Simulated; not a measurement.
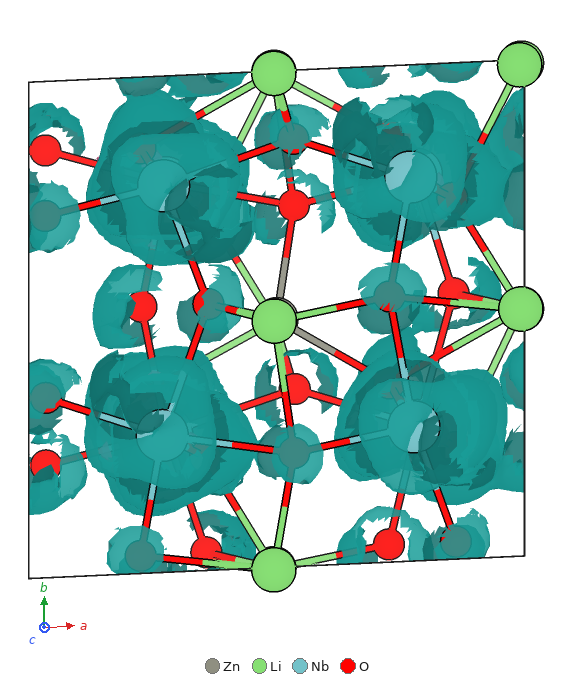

*Zn on a lithium site in LiNbO3 (40-site supercell, charge +1 at the neutral defect's positions). Change of density from the neutral defect, for each electron removed, positive where density is lost: teal surfaces at +0.004 and pink ones at −0.004 1/Å³, in the supercell (defect at the centre) seen along the c axis (the regions close to the nuclei are left out). Cores are masked to 0.8 Å (Zn), 0.8 Å (Li), 1.0 Å (Nb) and 0.6 Å (O).*

Host space group R-3c; k mesh 3×3×3, Gaussian smearing of 0.05 eV; spin-polarised; the charge is compensated by a uniform background, with no correction for the cell's size. The whole host distorts in the relaxation (its database cell isn't a minimum at this level), so more than the defect changes. The Zn atom has relaxed 0.4 Å away from where it was put; distances are from its end position. Periodic copies of the defect are only 7.4 Å apart, so its states may overlap. The defect started at one place with small seeded moments; other sites and spin states weren't tried.

Computed with an electronic-structure code, DFT PBE, scalar-relativistic, plane waves, PAW.

The plotted fields are those of the smooth pseudo-waves, so they aren't physical inside the PAW spheres.

Where does the charge come from or go?

Answer. The map is the change of the whole density, so it holds the host's screening as well as the carrier: under 10 % of it stands above the even share that like atoms far from the site hold, and about 10 % lies on the four atoms within 2.0 Å of the site, out of 40.
Shares are sums over atomic cells sized by the Bader volumes.
Neither charge state keeps a moment in this calculation; in the one with an odd electron count both spins share partly filled bands, which isn't shown to be the ground state.
The neutral cell has no gap at its Fermi level: its highest electrons sit in a partly filled band, so moments needn't be whole; PBE's narrow gaps, its spreading of carriers and the small cell can add to this.

Run times: 2.9 min (charged defect), 6.8 s (perfect supercell) and 3.5 min (neutral defect), on 4 threads of Intel(R) Xeon(R) Platinum 8488C (Sapphire Rapids), with other jobs on the host.
